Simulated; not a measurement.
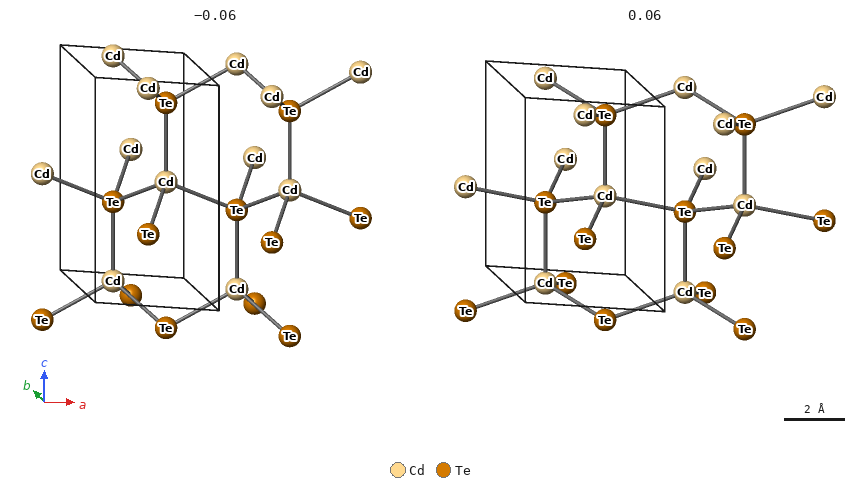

Crystalline CdTe (set up in P6_3mc), under biaxial strain in the a–b plane (c and atoms relaxed), with energies (extrapolated to zero smearing) counted from the relaxed crystal, which is the row at zero. The picture shows the first and the last member. A ball-and-stick model of the cell of the calculation, repeated 2 × 1 × 1 with one cell outlined, seen slightly off an axis.

Computed with an electronic-structure code: DFT PBEsol, scalar-relativistic, plane waves, PAW. Settings: plane-wave cutoff 420 eV; k-point mesh 6 × 6 × 4; occupations gaussian; smearing width 0.02 eV; no spin polarisation; force threshold 0.008 eV/Å.

```csv
strain,energy (meV/atom),a (Å),c (Å),band gap (eV)
−0.06,59.09,4.309,7.887,0.38
−0.04,25.83,4.401,7.759,0.56
−0.02,6.32,4.493,7.634,0.66
0.0,0.00,4.584,7.519,0.68
0.02,6.05,4.676,7.397,0.59
0.04,?,?,?,?
0.06,50.62,4.859,7.178,0.39
```

**Estimate the missing row from the others, and compare with the calculation.**

A parabola through three neighbouring rows (0.0, 0.02, 0.06) gives, with Lagrange weights, (−0.3333)(0.00) + (1.0000)(6.05) + (0.3333)(50.62) = 22.92 meV/atom. The calculation gives 23.39 meV/atom (a = 4.768 Å, c = 7.285 Å). The estimate is 0.47 meV/atom too low. For the gap a parabola through the rows 0.0, 0.02, 0.06 gives 0.49 eV, and the calculation 0.46 eV (semilocal gaps, lower than measured ones as a rule). From the first member to the last: Cd–Te 2.750 → 2.906 Å, Cd–Te 2.771 → 2.831 Å.

The whole series:

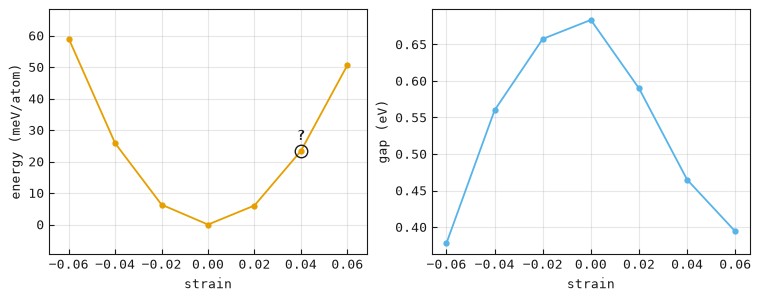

Wall time of the runs with 4 atoms in the input, where recorded: PBEsol single point, 12 s; PBEsol cell relaxation (6 runs), 51 to 65 s each. They ran on one thread of Arm Neoverse V1. Launch command: `dft run input.yaml --threads 1 --pin off --max-ram 2560MiB --backend cpu --events-out ev --progress --plain --runs-dir out`. This isn't a like-for-like benchmark. The hosts were shared with other jobs. The program was a development build.
